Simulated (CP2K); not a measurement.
Single-point calculation of BN

- system: BN (2 atoms in the cell)
- method: with the settings of its input (CP2K 2026.2)

The structure derives from a Materials Project entry. The run did not end well. The geometry comes from this level: r2scan-rvv10.

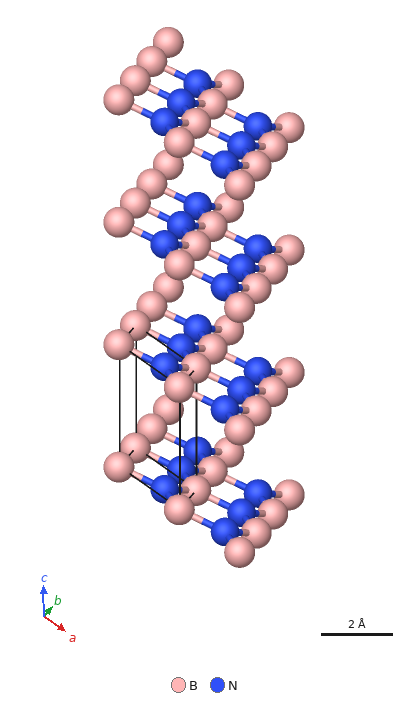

Fig. 1: The input geometry (ball-and-stick view of the cell of the calculation, repeated 2 × 3 × 3, seen slightly off an axis). An atom can appear more than once, as a periodic image.

The input:
```
&GLOBAL
 PROJECT run
 RUN_TYPE ENERGY_FORCE
 PRINT_LEVEL LOW
&END GLOBAL
&FORCE_EVAL
 METHOD QS
 STRESS_TENSOR ANALYTICAL
 &DFT
  BASIS_SET_FILE_NAME BASIS_MOLOPT
  POTENTIAL_FILE_NAME GTH_POTENTIALS
  &QS
   EXTRAPOLATION USE_GUESS
  &END QS
  &MGRID
   CUTOFF 500
   REL_CUTOFF 50
  &END MGRID
  &XC
   &XC_FUNCTIONAL PBE
   &END XC_FUNCTIONAL
  &END XC
  &KPOINTS
   SCHEME MONKHORST-PACK 7 7 7
   SYMMETRY F
   FULL_GRID F
  &END KPOINTS
  &SCF
   ADDED_MOS 8
   EPS_SCF 1e-6
   MAX_SCF 2
   &DIAGONALIZATION
   &END DIAGONALIZATION
   &MIXING
    METHOD BROYDEN_MIXING
    ALPHA 0.3
   &END MIXING
   &SMEAR
    METHOD FERMI_DIRAC
    ELECTRONIC_TEMPERATURE [K] 232
   &END SMEAR
   &PRINT
    &ITERATION_INFO
    &END ITERATION_INFO
   &END PRINT
  &END SCF
  &PRINT
   &BAND_STRUCTURE
    FILE_NAME bands.bs
    ADDED_MOS 6
    &KPOINT_SET
     UNITS B_VECTOR
     SPECIAL_POINT 0.00000000 0.00000000 0.00000000
     NPOINTS 0
    &END KPOINT_SET
    &KPOINT_SET
     UNITS B_VECTOR
     SPECIAL_POINT -0.34986294 -0.34986294 0.34983562
     NPOINTS 0
    &END KPOINT_SET
    &KPOINT_SET
     UNITS B_VECTOR
     SPECIAL_POINT 0.34986304 -0.65013696 -0.34987477
     NPOINTS 0
    &END KPOINT_SET
    &KPOINT_SET
     UNITS B_VECTOR
     SPECIAL_POINT 0.50000010 -0.49999990 -0.50000010
     NPOINTS 0
    &END KPOINT_SET
    &KPOINT_SET
     UNITS B_VECTOR
     SPECIAL_POINT 0.50000010 -0.49999990 -0.00000010
     NPOINTS 0
    &END KPOINT_SET
    &KPOINT_SET
     UNITS B_VECTOR
     SPECIAL_POINT 0.30046525 -0.69953475 0.19951916
     NPOINTS 0
    &END KPOINT_SET
    &KPOINT_SET
     UNITS B_VECTOR
     SPECIAL_POINT -0.30046515 -0.30046515 0.80044168
     NPOINTS 0
    &END KPOINT_SET
    &KPOINT_SET
     UNITS B_VECTOR
     SPECIAL_POINT 0.00000000 0.00000000 0.50000000
     NPOINTS 0
    &END KPOINT_SET
    &KPOINT_SET
     UNITS B_VECTOR
     SPECIAL_POINT 0.00000005 -0.49999995 0.49998042
     NPOINTS 0
    &END KPOINT_SET
    &KPOINT_SET
     UNITS B_VECTOR
     SPECIAL_POINT 0.31510400 0.38281200 0.02343700
     NPOINTS 0
    &END KPOINT_SET
    &KPOINT_SET
     UNITS B_VECTOR
     SPECIAL_POINT 0.34037222 -0.65962778 0.15961531
     NPOINTS 0
    &END KPOINT_SET
   &END BAND_STRUCTURE
  &END PRINT
 &END DFT
 &SUBSYS
  &CELL
   A 2.50023137 0.00000000 0.00000000
   B -1.25006907 2.16528992 0.00000000
   C -1.24555993 -0.72428987 3.25332864
  &END CELL
  &COORD
   SCALED
   B 0.99103208 0.99141976 -0.00616220
   N 0.65711692 0.32446424 0.99296720
  &END COORD
  &KIND B
   BASIS_SET SZV-MOLOPT-SR-GTH
   POTENTIAL GTH-PBE
  &END KIND
  &KIND N
   BASIS_SET SZV-MOLOPT-SR-GTH
   POTENTIAL GTH-PBE
  &END KIND
 &END SUBSYS
 &PRINT
  &STRESS_TENSOR
  &END STRESS_TENSOR
  &FORCES
  &END FORCES
 &END PRINT
&END FORCE_EVAL
```

Machine: 2 threads of Arm Neoverse V1, 112 GiB of memory available, shared host.

Command:
```bash
cp2k.psmp -i run.inp
```

Output:
```
CP2K| version string:                                       CP2K version 2026.2
 CP2K|            -lib tblite libvori libbqb
 CP2K| Input file name                                                   run.inp

 GLOBAL| Force Environment number                                              1
 GLOBAL| Cholesky decomposition library                                ScaLAPACK
 GLOBAL| Direct generalized diagonalization requested                          F
 GLOBAL| Matrix multiplication library                                 ScaLAPACK

 GENERATE|  Preliminary Number of Bonds generated:                             0
 GENERATE|  Achieved consistency in connectivity generation.

 *******************************************************************************
 *******************************************************************************
 **                                                                           **
 **     #####                         ##              ##                      **
 **    ##   ##            ##          ##              ##                      **
 **   ##     ##                       ##            ######                    **
 **   ##     ##  ##   ##  ##   #####  ##  ##   ####   ##    #####    #####    **
 **   ##     ##  ##   ##  ##  ##      ## ##   ##      ##   ##   ##  ##   ##   **
 **   ##  ## ##  ##   ##  ##  ##      ####     ###    ##   ######   ######    **
 **    ##  ###   ##   ##  ##  ##      ## ##      ##   ##   ##       ##        **
 **     #######   #####   ##   #####  ##  ##  ####    ##    #####   ##        **
 **           ##                                                    ##        **
 **                                                                           **
 **                                                ... make the atoms dance   **
 **                                                                           **
 **                      J. Chem. Phys. 152, 194103 (2020)                    **
 **                                                                           **
 *******************************************************************************

 *** available. The full set of unoccupied MOs will be used. Use           ***
 *** 'ADDED_MOS -1' to always use all available MOs and to get rid of this ***
 *** warning.                                                              ***

 TOTAL NUMBERS AND MAXIMUM NUMBERS

  Total number of            - Atomic kinds:                                   2
                             - Atoms:                                          2
                             - Shell sets:                                     2
                             - Shells:                                         4
                             - Primitive Cartesian functions:                  9
                             - Cartesian basis functions:                      8
                             - Spherical basis functions:                      8

  Maximum angular momentum of- Orbital basis functions:                        1
                             - Local part of the GTH pseudopotential:          2
                             - Non-local part of the GTH pseudopotential:      0

 SCF PARAMETERS         Density guess:                                    ATOMIC
                        --------------------------------------------------------
                        max_scf:                                               2
                        max_scf_history:                                       0
                        max_diis:                                              4
                        --------------------------------------------------------
                        eps_scf:                                        1.00E-06
                        eps_scf_history:                                0.00E+00
                        eps_diis:                                       1.00E-01
                        eps_eigval:                                     1.00E-05
                        --------------------------------------------------------
                        level_shift [a.u.]:                             0.000000
                        added MOs                                         4    0
                        --------------------------------------------------------
                        Mixing method:                            BROYDEN_MIXING
                                                charge density mixing in g-space
                        --------------------------------------------------------
                        Smear method:                                FERMI_DIRAC
                        Electronic temperature [K]:                        232.0
                        Electronic temperature [a.u.]:                  7.35E-04
                        Accuracy threshold:                             1.00E-10
                        --------------------------------------------------------
                        No outer SCF

 Extrapolation method: initial_guess

 Number of electrons:                                                          8
 Number of occupied orbitals:                                                  4
 Number of molecular orbitals:                                                 8

 Number of orbital functions:                                                  8
 Number of independent orbital functions:                                      8

 SCF WAVEFUNCTION OPTIMIZATION

  ------------------------------------------------------------------------------
     1 NoMix/Diag. 0.30E+00    0.5     1.61810147       -12.7493699810 -1.27E+01
     2 Broy./Diag. 0.30E+00    0.5     0.08012624       -12.4646198408  2.85E-01

  Leaving inner SCF loop after reaching     2 steps.

  Electronic density on regular grids:         -7.9999999973        0.0000000027
  Core density on regular grids:                7.9999999992       -0.0000000008
  Total charge density on r-space grids:        0.0000000019
  Total charge density g-space grids:           0.0000000019

  Overlap energy of the core charge distribution:               0.00000115941086
  Self energy of the core charge distribution:                -30.91005782344042
  Core Hamiltonian energy:                                     10.00039133785148
  Hartree energy:                                              12.10946940872295
  Exchange-correlation energy:                                 -3.66442392338799
  Electronic entropic energy:                                  -0.00000000000000
  Fermi energy:                                                 0.25030698502772

  Total energy:                                               -12.46461984084312
  Total energy (extrapolated to T->0):                        -12.46461984084312

 *******************************************************************************
 *   ___                                                                       *
 *  /   \                                                                      *
 * [ABORT]                                                                     *
 *  \___/     SCF run NOT converged. To continue the calculation regardless,   *
 *    |             please set the keyword IGNORE_CONVERGENCE_FAILURE.         *
 *  O/|                                                                        *
 * /| |                                                                        *
 *******************************************************************************

 ===== Routine Calling Stack =====

            4 scf_env_do_scf
            3 qs_energies
            2 qs_forces
            1 CP2K

Program received signal SIGABRT: Process abort signal.

Backtrace for this error:
#0  0x56110e05f957 in ???
#1  0x56112e914cac in __pthread_kill_implementation
#2  0x56112e8bbfb7 in raise
#3  0x56112e8a5d37 in abort
#4  0x56110e732d83 in ???
#5  0x56110e734297 in ???
#6  0x56110f6099ab in ???
#7  0x56110f613c7b in ???
#8  0x56110f48555b in ???
#9  0x56110e314d13 in ???
#10  0x56110e10a0cf in ???
#11  0x56110e9e745f in ???
#12  0x56110e9e9d0b in ???
#13  0x56110e100db3 in ???
#14  0x56110e0fef13 in ???
#15  0x56112e8a6573 in __libc_start_call_main
#16  0x56112e8a6657 in __libc_start_main_impl
#17  0x56110e0ff06f in ???
#18  0xffffffffffffffff in ???
```

Outcome:

| quantity | value |
| --- | --- |
| outcome | not converged |
| space group (tolerance 0.01 Å) | R3m (160) |
| wall time | 1.5 s (CPU time 2.3 s) |
| peak memory | 0.18 GiB |

Some settings of this run were drawn to be unusual or wrong. The run did not converge. Its last values are not results.
